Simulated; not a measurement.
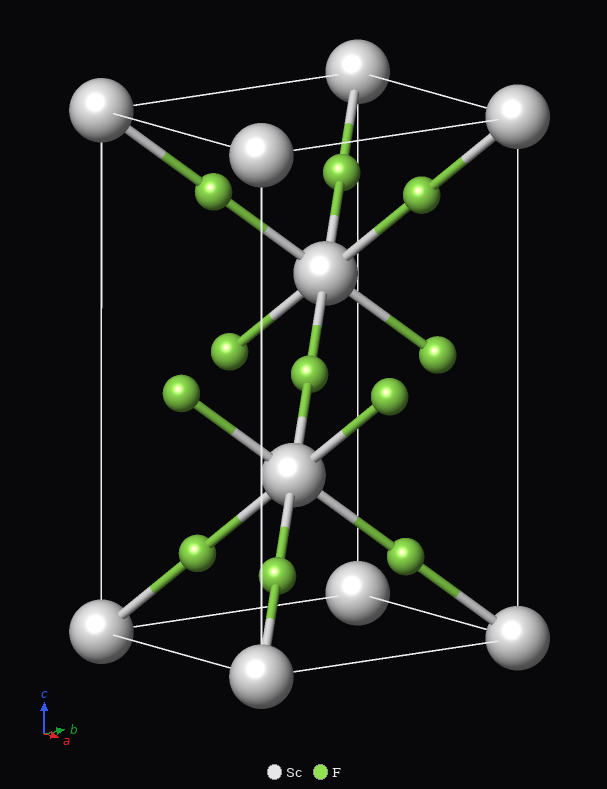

An orthographic ball-and-stick view of the structure, slightly off an axis. The wireframe shows the conventional unit cell.

Cell: a = 5.617 Å, b = 5.617 Å, c = 7.023 Å, α = 90.00°, β = 90.00°, γ = 120.00°.

> Count the atoms and give the formula.

ScF3. The cell holds 3 Sc, 9 F, counting shared atoms by their share.

> What are the neighbours of F?

Each F has two Sc in a linear arrangement at about 2.0 Å.

> What does the coordination shell of Sc look like?

Six F in an octahedral arrangement at about 2.0 Å.

The initial geometry was a structure as deposited in the Crystallography Open Database. Later steps of the study changed the cell or its atoms. The atoms were relaxed in a fixed cell with the program, DFT LDA, scalar-relativistic, plane waves, PAW.

Timing: the LDA relaxation behind this (12 atoms in its input) took 48 s of wall time on one thread of Arm Neoverse V1, with a peak memory of 0.48 GiB. The host was shared with other jobs. The program was a development build.
